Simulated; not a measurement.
Geometry relaxation of Ga15P16 (charge −1) (part 3 of 3)

Ga15P16 (defect cell, 31 atoms in the cell, total charge −1); DFT PBE, scalar-relativistic, plane waves, PAW, spin-polarised; cutoff 420 eV, 2×2×2 k-mesh, Gaussian smearing of 0.01 eV, collinear spins. The structure derives from a Materials Project entry. It belongs to a series of runs on one base structure; here: Ga vacancy (site a), charge -1, atoms relaxed at the host's cell, started again with a moment of 2 μB.

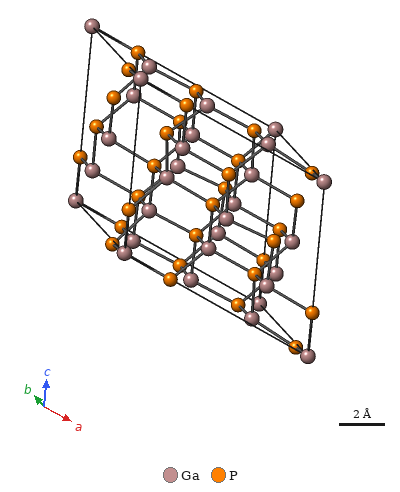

Figure 1. The geometry at step 2 of the log (ball-and-stick view of the cell of the calculation, seen slightly off an axis).

What the program printed, continued
```
  k-point 2 ↓: bands = ["-8.3067", "-8.3067", "-8.3067", "-8.3008", "-8.3008", "-8.3008", "-8.2970", "-8.2970", "-8.2970", "-8.2600", "-8.2419", "-8.2419", "-8.2351", "-8.2276", "-8.2276", "-8.2276", "-8.2048", "-8.2048", "-8.2048", "-8.2004", "-8.2004", "-8.2004", "-8.1960", "-8.1960", "-8.1891", "-8.1868", "-8.1868", "-8.1862", "-8.1686", "-8.1686", "-8.1686", "-8.1654", "-8.1654", "-8.1654", "-8.1632", "-8.1632", "-8.1632", "-8.1611", "-8.1611", "-8.1611",
      "-8.1505", "-8.1505", "-8.1489", "-8.1489", "-8.1489", "-8.1474", "-8.1474", "-8.1474", "-8.1316", "-8.1264", "-8.1264", "-8.1173", "-8.1173", "-8.1173", "-8.1113", "-8.1113", "-8.1113", "-8.1036", "-8.1036", "-8.1021", "-8.1017", "-8.0966", "-8.0966", "-8.0966", "-8.0950", "-8.0950", "-8.0938", "-8.0938", "-8.0938", "-8.0929", "-8.0929", "-8.0929", "-8.0865", "-8.0865", "-8.0865", "-4.9417", "-4.9417", "-4.8730", "-4.8730", "-4.8730",
      "-4.6268", "-3.9225", "-3.9225", "-3.9225", "-3.5963", "-3.0704", "-3.0704", "-3.0704", "-2.8311", "-2.8311", "-2.8311", "-0.1081", "-0.0743", "-0.0743", "-0.0565", "-0.0565", "-0.0565", "-0.0275", "-0.0275", "-0.0275", "1.3239", "2.6668", "2.6668", "2.7311", "2.7311", "2.7311", "2.8673", "2.8673", "2.9337", "2.9337", "2.9337", "2.9678", "3.1465", "3.1465", "3.1465", "3.3397", "3.3397", "3.3397", "4.3798", "4.6806",
      "4.6806", "4.6806", "4.7750", "4.7750", "4.7750", "4.8453", "4.8453", "4.8453", "4.9546", "4.9546", "4.9546", "5.2995", "5.2995", "5.2995", "5.3641", "5.3641", "6.0531", "6.0531", "6.0531", "7.9278", "7.9278", "7.9278", "8.1547", "8.5280", "8.5280", "8.6302", "8.6302", "8.6302", "9.0276", "9.8193", "9.8193", "10.0976", "10.0976", "10.0976", "10.3308", "10.8262", "10.8262", "10.8262", "10.9226", "10.9226",
      "11.0436", "11.0436", "11.0436", "11.0628", "11.0628", "11.0628", "11.0841", "11.0841", "11.1182", "11.1182"]
--- Relaxed structure (2 steps of the walk, 2 accepted, 0 SCFs on fresh bases) ---
  F+E_penalty+E_count = -68839.64021756 eV   max|allowed force component| = 1.886e-2 eV/Å
  atoms:
    - { symbol: Ga, position: [0.7585481018, 0.24999999999999997, 0.9999026931999999] }
    - { symbol: Ga, position: [0.49999999999999994, 0.24999999999999997, 0.24999999999999997] }
    - { symbol: Ga, position: [0.24990269319999997, 0.008548101799999985, 0.75] }
    - { symbol: Ga, position: [0.24990269319999997, 0.25, 0.5085481018] }
    - { symbol: Ga, position: [0.9999999999999999, 1.0085481017999998, 0.9999026931999999] }
    - { symbol: Ga, position: [0.7500973067999999, 9.730680000000214e-5, 0.25864540859999996] }
    - { symbol: Ga, position: [0.49999999999999994, 0.7499999999999999, 0.7499999999999999] }
    - { symbol: Ga, position: [0.5086454086, 9.730680000000734e-5, 0.5000973068] }
    - { symbol: Ga, position: [0.24145189820000001, 0.7413545913999999, 0.9914518982] }
    - { symbol: Ga, position: [0.0, 0.7499999999999999, 0.24999999999999997] }
    - { symbol: Ga, position: [0.7585481017999999, 0.4999026931999999, 0.7499999999999999] }
    - { symbol: Ga, position: [0.7500973067999999, 0.7586454085999998, 0.5000973068] }
    - { symbol: Ga, position: [0.4913545914, 0.4914518982, 0.9914518982] }
    - { symbol: Ga, position: [0.2414518982, 0.4914518982, 0.24135459139999998] }
    - { symbol: Ga, position: [0.0, 0.49990269319999997, 0.5085481018] }
    - { symbol: P, position: [0.0, 0.4782600101999999, 0.75] }
    - { symbol: P, position: [0.7491747162999999, 0.4981252923999998, -0.0018747076000000112] }
    - { symbol: P, position: [0.49895057609999993, 0.5008252837, 0.24895057609999996] }
    - { symbol: P, position: [0.22826001020000006, 0.24999999999999992, 0.75] }
    - { symbol: P, position: [0.24812529239999995, 0.4981252923999999, 0.49917471629999993] }
    - { symbol: P, position: [0.0, 0.24999999999999994, -0.021739989800000012] }
    - { symbol: P, position: [0.7518747075999999, 0.25, 0.2510494239] }
    - { symbol: P, position: [0.5010494238999998, 0.0018747075999999835, 0.7499999999999999] }
    - { symbol: P, position: [0.5010494238999998, 0.24999999999999994, 0.5018747075999999] }
    - { symbol: P, position: [0.24812529239999997, -0.0008252836999999846, -0.0018747076000000112] }
    - { symbol: P, position: [0.0, 0.0018747076000000251, 0.2510494239] }
    - { symbol: P, position: [0.7518747075999999, 0.7510494239, 0.75] }
    - { symbol: P, position: [0.7717399897999999, 0.021739989800000054, 0.5217399898] }
    - { symbol: P, position: [0.49895057609999993, 0.7489505760999999, 0.0008252836999999846] }
    - { symbol: P, position: [0.25082528369999996, 0.7489505760999998, 0.24895057609999988] }
    - { symbol: P, position: [0.0, 0.7510494239, 0.5018747076] }
--- Löwdin populations: 31 sites ---
  site symbol       q [e]    m [muB]
     0     Ga     12.9783    -0.0002
     1     Ga     12.9744     0.0002
     2     Ga     12.9783    -0.0002
     3     Ga     12.9783    -0.0002
     4     Ga     12.9783    -0.0002
     5     Ga     12.9783    -0.0002
     6     Ga     12.9744     0.0002
     7     Ga     12.9783    -0.0002
     8     Ga     12.9783    -0.0002
     9     Ga     12.9744     0.0002
    10     Ga     12.9783    -0.0002
    11     Ga     12.9783    -0.0002
    12     Ga     12.9783    -0.0002
    13     Ga     12.9783    -0.0002
    14     Ga     12.9783    -0.0002
    15      P      5.0656     0.0382
    16      P      5.0199     0.0080
    17      P      5.0199     0.0080
    18      P      5.0656     0.0382
    19      P      5.0199     0.0080
    20      P      5.0656     0.0382
    21      P      5.0199     0.0080
    22      P      5.0199     0.0080
    23      P      5.0199     0.0080
    24      P      5.0199     0.0080
    25      P      5.0199     0.0080
    26      P      5.0199     0.0080
    27      P      5.0656     0.0382
    28      P      5.0199     0.0080
    29      P      5.0199     0.0080
    30      P      5.0199     0.0080
  spilling = 0.003028 (of n_electrons = 276.000000)
```

File populations.tsv
```
# site	symbol	l	j	q_up	q_dn
# orbitals = lowdin
# n_electrons = 276.000000
# spilling = 0.003028
0	Ga	0_4S	-	0.557416	0.557900
0	Ga	1_4P	-	0.938782	0.938664
0	Ga	2_3D	-	4.992817	4.992689
1	Ga	0_4S	-	0.556610	0.556589
1	Ga	1_4P	-	0.937801	0.937678
1	Ga	2_3D	-	4.992891	4.992821
2	Ga	0_4S	-	0.557416	0.557900
2	Ga	1_4P	-	0.938782	0.938664
2	Ga	2_3D	-	4.992817	4.992689
3	Ga	0_4S	-	0.557416	0.557900
3	Ga	1_4P	-	0.938782	0.938664
3	Ga	2_3D	-	4.992817	4.992689
4	Ga	0_4S	-	0.557416	0.557900
4	Ga	1_4P	-	0.938782	0.938664
4	Ga	2_3D	-	4.992817	4.992689
5	Ga	0_4S	-	0.557416	0.557900
5	Ga	1_4P	-	0.938782	0.938664
5	Ga	2_3D	-	4.992817	4.992689
6	Ga	0_4S	-	0.556610	0.556589
6	Ga	1_4P	-	0.937801	0.937678
6	Ga	2_3D	-	4.992891	4.992821
7	Ga	0_4S	-	0.557416	0.557900
7	Ga	1_4P	-	0.938782	0.938664
7	Ga	2_3D	-	4.992817	4.992689
8	Ga	0_4S	-	0.557416	0.557900
8	Ga	1_4P	-	0.938782	0.938664
8	Ga	2_3D	-	4.992817	4.992689
9	Ga	0_4S	-	0.556610	0.556589
9	Ga	1_4P	-	0.937801	0.937678
9	Ga	2_3D	-	4.992891	4.992821
10	Ga	0_4S	-	0.557416	0.557900
10	Ga	1_4P	-	0.938782	0.938664
10	Ga	2_3D	-	4.992817	4.992689
11	Ga	0_4S	-	0.557416	0.557900
11	Ga	1_4P	-	0.938782	0.938664
11	Ga	2_3D	-	4.992817	4.992689
12	Ga	0_4S	-	0.557416	0.557900
12	Ga	1_4P	-	0.938782	0.938664
12	Ga	2_3D	-	4.992817	4.992689
13	Ga	0_4S	-	0.557416	0.557900
13	Ga	1_4P	-	0.938782	0.938664
13	Ga	2_3D	-	4.992817	4.992689
14	Ga	0_4S	-	0.557416	0.557900
14	Ga	1_4P	-	0.938782	0.938664
14	Ga	2_3D	-	4.992817	4.992689
15	P	0_3S	-	0.752373	0.749623
15	P	1_3P	-	1.799555	1.764061
16	P	0_3S	-	0.685019	0.684852
16	P	1_3P	-	1.828951	1.821127
17	P	0_3S	-	0.685019	0.684852
17	P	1_3P	-	1.828951	1.821127
18	P	0_3S	-	0.752373	0.749623
18	P	1_3P	-	1.799555	1.764061
19	P	0_3S	-	0.685019	0.684852
19	P	1_3P	-	1.828951	1.821127
20	P	0_3S	-	0.752373	0.749623
20	P	1_3P	-	1.799555	1.764061
21	P	0_3S	-	0.685019	0.684852
21	P	1_3P	-	1.828951	1.821127
22	P	0_3S	-	0.685019	0.684852
22	P	1_3P	-	1.828951	1.821127
23	P	0_3S	-	0.685019	0.684852
23	P	1_3P	-	1.828951	1.821127
24	P	0_3S	-	0.685019	0.684852
24	P	1_3P	-	1.828951	1.821127
25	P	0_3S	-	0.685019	0.684852
25	P	1_3P	-	1.828951	1.821127
26	P	0_3S	-	0.685019	0.684852
26	P	1_3P	-	1.828951	1.821127
27	P	0_3S	-	0.752373	0.749623
27	P	1_3P	-	1.799555	1.764061
28	P	0_3S	-	0.685019	0.684852
28	P	1_3P	-	1.828951	1.821127
29	P	0_3S	-	0.685019	0.684852
29	P	1_3P	-	1.828951	1.821127
30	P	0_3S	-	0.685019	0.684852
30	P	1_3P	-	1.828951	1.821127
```

Trajectory as extended XYZ (Å, eV, eV/Å), 2 frames, from step=1 to step=2
```
31
Lattice="-5.5051 5.5051 -5.5051 5.5051 -5.5051 -5.5051 -5.5051 -5.5051 5.5051" Properties=species:S:1:pos:R:3:forces:R:3 step=1 energy=-68839.64022
Ga   -8.3042   -2.7050   -0.0476    0.0002   0.0157  -0.0157
Ga   -2.7526    0.0000   -2.7526    0.0000   0.0000   0.0000
Ga   -5.4575   -2.8002    2.7060    0.0157  -0.0157   0.0002
Ga   -2.7991   -2.8002    0.0476    0.0002  -0.0157   0.0157
Ga   -5.4575   -5.5516   -5.5527    0.0157   0.0002  -0.0157
Ga   -5.5527    2.7050   -2.7060   -0.0157  -0.0157  -0.0002
Ga   -2.7526   -5.5051   -2.7526    0.0000   0.0000   0.0000
Ga   -5.5527    0.0465   -0.0476   -0.0157  -0.0002  -0.0157
Ga   -2.7060   -8.2101    0.0476   -0.0002   0.0157   0.0157
Ga    2.7526   -5.5051   -2.7526    0.0000   0.0000   0.0000
Ga   -5.5527   -2.7050   -2.7991   -0.0157   0.0157   0.0002
Ga   -2.7060   -2.8002   -5.5527   -0.0002  -0.0157  -0.0157
Ga   -5.4575   -5.4586    0.0476    0.0157  -0.0002   0.0157
Ga    0.0476   -2.7050   -2.7060    0.0157   0.0157  -0.0002
Ga   -0.0476   -5.5516    0.0476   -0.0157   0.0002   0.0157
P    -1.4960   -6.7617    1.4960    0.0189  -0.0189  -0.0189
P    -1.3717    1.3924   -6.8769   -0.0060  -0.0068  -0.0060
P    -1.3602   -1.3808   -4.1334   -0.0068   0.0060   0.0060
P    -4.0092   -4.2485    1.4960   -0.0189   0.0189  -0.0189
P    -1.3717   -4.1243   -1.3602   -0.0060  -0.0060  -0.0068
P     1.4960   -1.2566   -1.4960   -0.0189  -0.0189   0.0189
P    -4.1449    1.3808   -4.1334    0.0068  -0.0060   0.0060
P    -6.8769   -1.3808    1.3602   -0.0060   0.0060   0.0068
P    -4.1449   -1.3808   -1.3717    0.0068   0.0060  -0.0060
P    -1.3602    1.3808   -1.3717   -0.0068  -0.0060  -0.0060
P    -1.3717   -1.3924    1.3717   -0.0060   0.0068   0.0060
P    -4.1334   -4.1243   -4.1449    0.0060  -0.0060   0.0068
P    -7.0011    1.2566   -1.4960    0.0189   0.0189   0.0189
P     1.3717   -1.3808   -6.8653    0.0060   0.0060  -0.0068
P     1.3717   -4.1127   -4.1334    0.0060  -0.0068   0.0060
P     1.3717   -6.8975   -1.3717    0.0060   0.0068  -0.0060
31
Lattice="-5.5051 5.5051 -5.5051 5.5051 -5.5051 -5.5051 -5.5051 -5.5051 5.5051" Properties=species:S:1:pos:R:3:forces:R:3 step=2 energy=-68839.64022
Ga   -8.3042   -2.7050   -0.0476    0.0002   0.0157  -0.0157
Ga   -2.7526    0.0000   -2.7526    0.0000   0.0000   0.0000
Ga   -5.4575   -2.8002    2.7060    0.0157  -0.0157   0.0002
Ga   -2.7991   -2.8002    0.0476    0.0002  -0.0157   0.0157
Ga   -5.4575   -5.5516   -5.5527    0.0157   0.0002  -0.0157
Ga   -5.5527    2.7050   -2.7060   -0.0157  -0.0157  -0.0002
Ga   -2.7526   -5.5051   -2.7526    0.0000   0.0000   0.0000
Ga   -5.5527    0.0465   -0.0476   -0.0157  -0.0002  -0.0157
Ga   -2.7060   -8.2101    0.0476   -0.0002   0.0157   0.0157
Ga    2.7526   -5.5051   -2.7526    0.0000   0.0000   0.0000
Ga   -5.5527   -2.7050   -2.7991   -0.0157   0.0157   0.0002
Ga   -2.7060   -2.8002   -5.5527   -0.0002  -0.0157  -0.0157
Ga   -5.4575   -5.4586    0.0476    0.0157  -0.0002   0.0157
Ga    0.0476   -2.7050   -2.7060    0.0157   0.0157  -0.0002
Ga   -0.0476   -5.5516    0.0476   -0.0157   0.0002   0.0157
P    -1.4960   -6.7617    1.4960    0.0189  -0.0189  -0.0189
P    -1.3717    1.3924   -6.8769   -0.0060  -0.0068  -0.0060
P    -1.3602   -1.3808   -4.1334   -0.0068   0.0060   0.0060
P    -4.0092   -4.2485    1.4960   -0.0189   0.0189  -0.0189
P    -1.3717   -4.1243   -1.3602   -0.0060  -0.0060  -0.0068
P     1.4960   -1.2566   -1.4960   -0.0189  -0.0189   0.0189
P    -4.1449    1.3808   -4.1334    0.0068  -0.0060   0.0060
P    -6.8769   -1.3808    1.3602   -0.0060   0.0060   0.0068
P    -4.1449   -1.3808   -1.3717    0.0068   0.0060  -0.0060
P    -1.3602    1.3808   -1.3717   -0.0068  -0.0060  -0.0060
P    -1.3717   -1.3924    1.3717   -0.0060   0.0068   0.0060
P    -4.1334   -4.1243   -4.1449    0.0060  -0.0060   0.0068
P    -7.0011    1.2566   -1.4960    0.0189   0.0189   0.0189
P     1.3717   -1.3808   -6.8653    0.0060   0.0060  -0.0068
P     1.3717   -4.1127   -4.1334    0.0060  -0.0068   0.0060
P     1.3717   -6.8975   -1.3717    0.0060   0.0068  -0.0060
```

Key numbers

```json
{"quantity": "outcome", "value": "converged"}
{"quantity": "electrons treated", "value": "276"}
{"quantity": "free energy", "value": "−68839.6402 eV"}
{"quantity": "Fermi energy", "value": "6.517 eV"}
{"quantity": "gap on the k-point mesh", "value": "none (metallic)"}
{"quantity": "net moment of the cell", "value": "0.25 μB"}
{"quantity": "integrated absolute moment", "value": "0.26 μB"}
{"quantity": "final volume", "value": "667.36 Å³"}
{"quantity": "largest force (length of the vector) at the end", "value": "0.033 eV/Å"}
{"quantity": "hardware", "value": "4 threads of Intel Xeon (Sapphire Rapids), 64 GiB of memory available, shared host"}
{"quantity": "wall time", "value": "30 s (CPU time 1.9 min)"}
{"quantity": "peak memory", "value": "2.4 GiB"}
```
